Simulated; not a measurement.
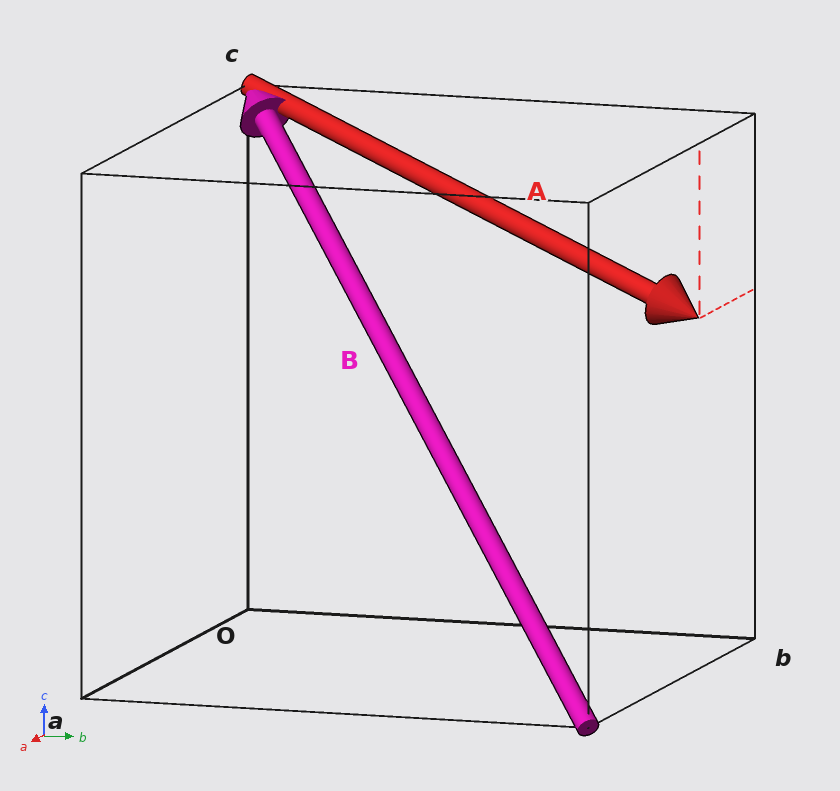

For SrF2, a calculation's input that goes back to an entry of the Crystallography Open Database (an earlier step may have relaxed or displaced it): each arrow starts at a corner of the unit cell and ends on its surface; where a tip isn't a corner, dashed lines run from it parallel to the axes. Geometry calculated from the standardised cell; symmetry tolerance 0.002 Å.

a = 5.800 Å, b = 5.800 Å, c = 5.800 Å, α = 90.00°, β = 90.00°, γ = 90.00°.

> Give [uvw] of each arrow.

Arrow A runs from (0, 0, 1) to (1/3, 1, 2/3), so [1 3 −1]; Arrow B runs from (1, 1, 0) to (0, 0, 1), so [−1 −1 1].

> How long is the vector ua + vb + wc in each case, and what angles do the directions make?

A 19.235 Å; B 10.045 Å. A–B: 150.5°.

Timing: the calculation behind this (3 atoms in its input) took 12 s on one thread (processor not recorded). The program was a development build.
